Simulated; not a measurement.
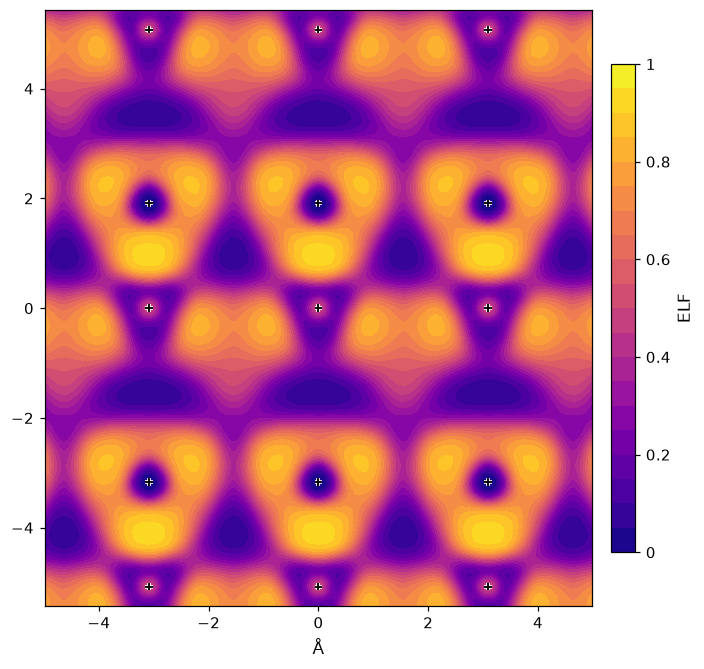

The electron localisation function on a plane through atoms (crosses mark nuclei in the plane).

Computed with an electronic-structure code, DFT PBE, scalar-relativistic, plane waves, PAW.

Candidates:
A. SiC, a = 3.09 Å, b = 3.09 Å, c = 10.15 Å, α = 90.00°, β = 90.00°, γ = 120.00°. Space group P6₃mc.
B. SiO2, a = 5.02 Å, b = 5.02 Å, c = 5.51 Å, α = 90.00°, β = 90.00°, γ = 120.00°. Space group P3₁21; a cell that goes back to a database of computed crystals (as listed there, or changed since), not necessarily the ambient phase.

Question: Which candidate gave the map?

Answer: Candidate A: SiC on the (100) plane of the calculation cell, which holds Si and C. Si–C (1.91 Å): the ELF peaks at about 0.95 between the atoms: a shared electron pair.

Of two timed runs behind this (inputs of 8 to 9 atoms), the shorter took 2.1 s of wall time and the longer 42 s, on 2 threads of Arm Neoverse V2 or Intel Xeon 6975P-C (Granite Rapids). The hosts were shared, and the program was a development build.
